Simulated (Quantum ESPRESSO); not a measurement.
# Run report: Sn, projected density-of-states run (part 2 of 2)

Continued. System: Sn (P-1, 1 atom in the cell). Method: Kohn-Sham DFT of a periodic cell, PBE, unnamed-code NC SR PBE, no spin polarisation (Quantum ESPRESSO 7.5); cutoff 979.61 eV, 10×10×10 k-mesh, fermi-dirac of 0.05 eV. The structure derives from a Materials Project entry.

Geometry of the input (Å; fractional positions):
```
-1.8911  1.8978  1.8732
1.8971  -1.9215  1.9029
1.8832  1.9136  -1.8969
Sn 0.0000  0.0000  0.0000
```

Log, continued
```
     c_bands:  5 eigenvalues not converged
     c_bands:  5 eigenvalues not converged
     c_bands:  1 eigenvalues not converged
     c_bands:  3 eigenvalues not converged
     c_bands:  5 eigenvalues not converged
     c_bands:  2 eigenvalues not converged
     c_bands:  2 eigenvalues not converged
     c_bands:  1 eigenvalues not converged
     c_bands:  1 eigenvalues not converged
     c_bands:  4 eigenvalues not converged
     c_bands:  5 eigenvalues not converged
     c_bands:  5 eigenvalues not converged
     c_bands:  5 eigenvalues not converged
     c_bands:  2 eigenvalues not converged
     c_bands:  4 eigenvalues not converged
     c_bands:  4 eigenvalues not converged
     c_bands:  3 eigenvalues not converged
     c_bands:  2 eigenvalues not converged
     c_bands:  5 eigenvalues not converged
     c_bands:  4 eigenvalues not converged
     c_bands:  4 eigenvalues not converged
     c_bands:  3 eigenvalues not converged
     c_bands:  1 eigenvalues not converged
     c_bands:  4 eigenvalues not converged
     c_bands:  4 eigenvalues not converged
     c_bands:  5 eigenvalues not converged
     c_bands:  5 eigenvalues not converged
     c_bands:  2 eigenvalues not converged
     c_bands:  5 eigenvalues not converged
     c_bands:  5 eigenvalues not converged
     c_bands:  3 eigenvalues not converged
     c_bands:  5 eigenvalues not converged
     c_bands:  5 eigenvalues not converged
     c_bands:  2 eigenvalues not converged
     c_bands:  5 eigenvalues not converged
     c_bands:  4 eigenvalues not converged
     c_bands:  5 eigenvalues not converged
     c_bands:  4 eigenvalues not converged
     c_bands:  5 eigenvalues not converged
     c_bands:  3 eigenvalues not converged
     c_bands:  5 eigenvalues not converged
     c_bands:  4 eigenvalues not converged
     c_bands:  4 eigenvalues not converged
     ethr =  4.18E-06,  avg # of iterations = 18.2

     total energy              =    -162.27389979 Ry
     estimated scf accuracy    <       0.00295503 Ry

     iteration #  2     ecut=    72.00 Ry     beta= 0.50
     CG style diagonalization
     c_bands:  1 eigenvalues not converged
     c_bands:  1 eigenvalues not converged
     c_bands:  1 eigenvalues not converged
     c_bands:  1 eigenvalues not converged
     c_bands:  1 eigenvalues not converged
     c_bands:  1 eigenvalues not converged
     c_bands:  1 eigenvalues not converged
     c_bands:  1 eigenvalues not converged
     c_bands:  1 eigenvalues not converged
     ethr =  2.11E-05,  avg # of iterations =  3.4

     total energy              =    -162.27561181 Ry
     estimated scf accuracy    <       0.00045148 Ry

     iteration #  3     ecut=    72.00 Ry     beta= 0.50
     CG style diagonalization
     c_bands:  1 eigenvalues not converged
     c_bands:  1 eigenvalues not converged
     c_bands:  1 eigenvalues not converged
     c_bands:  1 eigenvalues not converged
     c_bands:  1 eigenvalues not converged
     c_bands:  1 eigenvalues not converged
     c_bands:  1 eigenvalues not converged
     c_bands:  1 eigenvalues not converged
     c_bands:  1 eigenvalues not converged
     c_bands:  1 eigenvalues not converged
     c_bands:  1 eigenvalues not converged
     c_bands:  1 eigenvalues not converged
     c_bands:  1 eigenvalues not converged
     c_bands:  1 eigenvalues not converged
     c_bands:  1 eigenvalues not converged
     c_bands:  1 eigenvalues not converged
     c_bands:  1 eigenvalues not converged
     c_bands:  1 eigenvalues not converged
     c_bands:  1 eigenvalues not converged
     c_bands:  1 eigenvalues not converged
     c_bands:  1 eigenvalues not converged
     c_bands:  1 eigenvalues not converged
     c_bands:  1 eigenvalues not converged
     c_bands:  1 eigenvalues not converged
     c_bands:  1 eigenvalues not converged
     c_bands:  1 eigenvalues not converged
     c_bands:  1 eigenvalues not converged
     c_bands:  1 eigenvalues not converged
     c_bands:  1 eigenvalues not converged
     c_bands:  1 eigenvalues not converged
     c_bands:  1 eigenvalues not converged
     c_bands:  1 eigenvalues not converged
     c_bands:  1 eigenvalues not converged
     c_bands:  1 eigenvalues not converged
     c_bands:  1 eigenvalues not converged
     c_bands:  1 eigenvalues not converged
     c_bands:  1 eigenvalues not converged
     c_bands:  1 eigenvalues not converged
     c_bands:  1 eigenvalues not converged
     c_bands:  1 eigenvalues not converged
     c_bands:  1 eigenvalues not converged
     c_bands:  1 eigenvalues not converged
     c_bands:  1 eigenvalues not converged
     c_bands:  1 eigenvalues not converged
     c_bands:  1 eigenvalues not converged
     c_bands:  1 eigenvalues not converged
     c_bands:  1 eigenvalues not converged
     c_bands:  1 eigenvalues not converged
     c_bands:  1 eigenvalues not converged
     c_bands:  1 eigenvalues not converged
     ethr =  3.22E-06,  avg # of iterations =  4.3

     total energy              =    -162.27588457 Ry
     estimated scf accuracy    <       0.00003349 Ry

     iteration #  4     ecut=    72.00 Ry     beta= 0.50
     CG style diagonalization
     c_bands:  1 eigenvalues not converged
     c_bands:  1 eigenvalues not converged
     c_bands:  1 eigenvalues not converged
     c_bands:  1 eigenvalues not converged
     c_bands:  1 eigenvalues not converged
     c_bands:  1 eigenvalues not converged
     c_bands:  1 eigenvalues not converged
     c_bands:  1 eigenvalues not converged
     c_bands:  1 eigenvalues not converged
     c_bands:  1 eigenvalues not converged
     c_bands:  2 eigenvalues not converged
     c_bands:  1 eigenvalues not converged
     c_bands:  1 eigenvalues not converged
     c_bands:  1 eigenvalues not converged
     c_bands:  1 eigenvalues not converged
     c_bands:  1 eigenvalues not converged
     c_bands:  1 eigenvalues not converged
     c_bands:  1 eigenvalues not converged
     c_bands:  1 eigenvalues not converged
     c_bands:  1 eigenvalues not converged
     c_bands:  2 eigenvalues not converged
     c_bands:  1 eigenvalues not converged
     c_bands:  1 eigenvalues not converged
     c_bands:  1 eigenvalues not converged
     c_bands:  1 eigenvalues not converged
     c_bands:  1 eigenvalues not converged
     c_bands:  1 eigenvalues not converged
     c_bands:  1 eigenvalues not converged
     c_bands:  1 eigenvalues not converged
     c_bands:  1 eigenvalues not converged
     c_bands:  1 eigenvalues not converged
     ethr =  2.39E-07,  avg # of iterations =  5.2

     total energy              =    -162.27600767 Ry
     estimated scf accuracy    <       0.00001139 Ry

     iteration #  5     ecut=    72.00 Ry     beta= 0.50
     CG style diagonalization
     c_bands:  1 eigenvalues not converged
     c_bands:  1 eigenvalues not converged
     c_bands:  1 eigenvalues not converged
     c_bands:  1 eigenvalues not converged
     c_bands:  1 eigenvalues not converged
     ethr =  8.13E-08,  avg # of iterations =  3.4

     total energy              =    -162.27601309 Ry
     estimated scf accuracy    <       0.00000043 Ry

     iteration #  6     ecut=    72.00 Ry     beta= 0.50
     CG style diagonalization
     c_bands:  1 eigenvalues not converged
     ethr =  3.09E-09,  avg # of iterations =  5.4

     total energy              =    -162.27601571 Ry
     estimated scf accuracy    <       0.00000139 Ry

     iteration #  7     ecut=    72.00 Ry     beta= 0.50
     CG style diagonalization
     ethr =  3.09E-09,  avg # of iterations =  3.0

     total energy              =    -162.27601579 Ry
     estimated scf accuracy    <       0.00000052 Ry

     iteration #  8     ecut=    72.00 Ry     beta= 0.50
     CG style diagonalization
     ethr =  3.09E-09,  avg # of iterations =  3.0

     total energy              =    -162.27601534 Ry
     estimated scf accuracy    <       0.00000055 Ry

     iteration #  9     ecut=    72.00 Ry     beta= 0.50
     CG style diagonalization
     ethr =  3.09E-09,  avg # of iterations =  4.3

     total energy              =    -162.27601618 Ry
     estimated scf accuracy    <       0.00000079 Ry

     iteration # 10     ecut=    72.00 Ry     beta= 0.50
     CG style diagonalization
     ethr =  3.09E-09,  avg # of iterations =  3.0

     total energy              =    -162.27601582 Ry
     estimated scf accuracy    <       0.00000100 Ry

     iteration # 11     ecut=    72.00 Ry     beta= 0.50
     CG style diagonalization
     ethr =  3.09E-09,  avg # of iterations =  3.0

     total energy              =    -162.27601563 Ry
     estimated scf accuracy    <       0.00000047 Ry

     iteration # 12     ecut=    72.00 Ry     beta= 0.50
     CG style diagonalization
     ethr =  3.09E-09,  avg # of iterations =  3.0

     total energy              =    -162.27601549 Ry
     estimated scf accuracy    <       0.00000018 Ry

     iteration # 13     ecut=    72.00 Ry     beta= 0.50
     CG style diagonalization
     ethr =  1.26E-09,  avg # of iterations =  3.7

     total energy              =    -162.27601562 Ry
     estimated scf accuracy    <       0.00000002 Ry

     iteration # 14     ecut=    72.00 Ry     beta= 0.50
     CG style diagonalization
     ethr =  1.27E-10,  avg # of iterations =  4.6

     total energy              =    -162.27601568 Ry
     estimated scf accuracy    <       0.00000002 Ry

     iteration # 15     ecut=    72.00 Ry     beta= 0.50
     CG style diagonalization
     ethr =  1.22E-10,  avg # of iterations =  3.0

     total energy              =    -162.27601567 Ry
     estimated scf accuracy    <       0.00000001 Ry

     iteration # 16     ecut=    72.00 Ry     beta= 0.50
     CG style diagonalization
     ethr =  8.85E-11,  avg # of iterations =  3.5

     total energy              =    -162.27601567 Ry
     estimated scf accuracy    <          1.1E-09 Ry

     iteration # 17     ecut=    72.00 Ry     beta= 0.50
     CG style diagonalization
     ethr =  8.05E-12,  avg # of iterations =  4.6

     total energy              =    -162.27601568 Ry
     estimated scf accuracy    <          5.3E-09 Ry

     iteration # 18     ecut=    72.00 Ry     beta= 0.50
     CG style diagonalization
     ethr =  8.05E-12,  avg # of iterations =  3.5

     total energy              =    -162.27601568 Ry
     estimated scf accuracy    <       0.00000001 Ry

     iteration # 19     ecut=    72.00 Ry     beta= 0.50
     CG style diagonalization
     ethr =  8.05E-12,  avg # of iterations =  3.0

     total energy              =    -162.27601568 Ry
     estimated scf accuracy    <       0.00000001 Ry

     iteration # 20     ecut=    72.00 Ry     beta= 0.50
     CG style diagonalization
     ethr =  8.05E-12,  avg # of iterations =  3.2

     total energy              =    -162.27601567 Ry
     estimated scf accuracy    <          4.2E-09 Ry

     iteration # 21     ecut=    72.00 Ry     beta= 0.50
     CG style diagonalization
     ethr =  8.05E-12,  avg # of iterations =  3.0

     total energy              =    -162.27601567 Ry
     estimated scf accuracy    <          2.3E-09 Ry

     iteration # 22     ecut=    72.00 Ry     beta= 0.50
     CG style diagonalization
     ethr =  8.05E-12,  avg # of iterations =  3.0

     total energy              =    -162.27601567 Ry
     estimated scf accuracy    <          1.9E-09 Ry

     iteration # 23     ecut=    72.00 Ry     beta= 0.50
     CG style diagonalization
     ethr =  8.05E-12,  avg # of iterations =  4.0
```

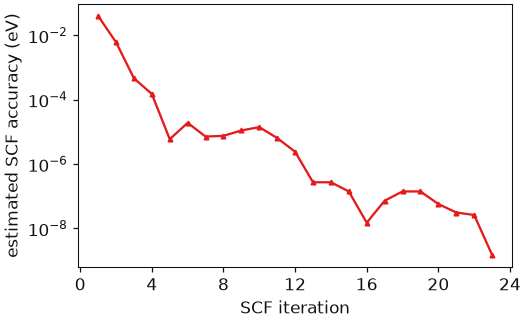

*Convergence of the self-consistent field: estimated SCF accuracy against the iteration.*

The field takes 23 iterations in all.

```
     End of self-consistent calculation

     Number of k-points >= 100: set verbosity='high' to print the bands.

     the Fermi energy is    10.9933 ev

!    total energy              =    -162.27601567 Ry
     estimated scf accuracy    <          1.1E-10 Ry
     smearing contrib. (-TS)   =      -0.00053163 Ry
     internal energy E=F+TS    =    -162.27548404 Ry

     The total energy is F=E-TS. E is the sum of the following terms:
     one-electron contribution =     -49.11634331 Ry
     hartree contribution      =      34.76286083 Ry
     xc contribution           =     -48.31053044 Ry
     ewald contribution        =     -99.61147111 Ry

     convergence has been achieved in  23 iterations

     Forces acting on atoms (cartesian axes, Ry/au):

     atom    1 type  1   force =     0.00000000    0.00000000    0.00000000

     Total force =     0.000000     Total SCF correction =     0.000000

     Computing stress (Cartesian axis) and pressure

          total   stress  (Ry/bohr**3)                   (kbar)     P=        6.53
   0.00003430  -0.00000651   0.00000479            5.05       -0.96        0.71
  -0.00000651   0.00006859  -0.00000820           -0.96       10.09       -1.21
   0.00000479  -0.00000820   0.00003023            0.71       -1.21        4.45

=------------------------------------------------------------------------------=
   JOB DONE.
=------------------------------------------------------------------------------=
```

File projwfc.out
```
This program is part of the open-source Quantum ESPRESSO suite
     for quantum simulation of materials; please cite
         "P. Giannozzi et al., J. Phys.:Condens. Matter 21 395502 (2009);
         "P. Giannozzi et al., J. Phys.:Condens. Matter 29 465901 (2017);
         "P. Giannozzi et al., J. Chem. Phys. 152 154105 (2020);
          URL
     in publications or presentations arising from this work. More details at

     ./tmp/pwscf.save/

     IMPORTANT: XC functional enforced from input :
     Exchange-correlation= PBE
                           (   1   4   3   4   0   0   0)
     Any further DFT definition will be discarded
     Please, verify this is what you really want

     G-vector sticks info
     --------------------
     sticks:   dense  smooth     PW     G-vecs:    dense   smooth      PW
     Sum         829     829    283                15133    15133    3041

     Using Slab Decomposition

     Optimized tetrahedron method (read from file)
     [opt_tetra]  Optimized tetrahedron method is used.

     Calling projwave ....

  Problem Sizes
  natomwfc =            9
  nbnd     =           13
  nkstot   =         1688
  npwx     =         1917
  nkb      =           36

     Atomic states used for projection
     (read from pseudopotential files):

     state #   1: atom   1 (Sn ), wfc  1 (l=2 m= 1)
     state #   2: atom   1 (Sn ), wfc  1 (l=2 m= 2)
     state #   3: atom   1 (Sn ), wfc  1 (l=2 m= 3)
     state #   4: atom   1 (Sn ), wfc  1 (l=2 m= 4)
     state #   5: atom   1 (Sn ), wfc  1 (l=2 m= 5)
     state #   6: atom   1 (Sn ), wfc  2 (l=0 m= 1)
     state #   7: atom   1 (Sn ), wfc  3 (l=1 m= 1)
     state #   8: atom   1 (Sn ), wfc  3 (l=1 m= 2)
     state #   9: atom   1 (Sn ), wfc  3 (l=1 m= 3)

[... projections at each k point ...]
Lowdin Charges:

     Atom #   1: total charge =  13.9464, s =  1.7064,
     Atom #   1: total charge =  13.9464, p =  2.2446, pz=  0.7464, px=  0.7477, py=  0.7506,
     Atom #   1: total charge =  13.9464, d =  9.9954, dz2=  1.9997, dxz=  1.9987, dyz=  1.9987, dx2-y2=  1.9997, dxy=  1.9987,
     Spilling Parameter:   0.0038

=------------------------------------------------------------------------------=
   JOB DONE.
=------------------------------------------------------------------------------=
```

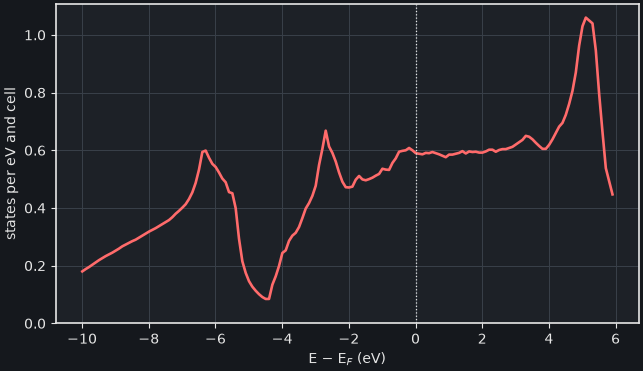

*Density of states from the levels on the mesh of the run, whose fine structure reflects that mesh, with energies from the Fermi level of the run.*

At the top of the window the curve may fall because the computed bands end.

The Quantum ESPRESSO run behind this needed 16 min (wall time) on one thread of Intel Xeon 6975P-C (Granite Rapids). The host was shared, so the time is rough.
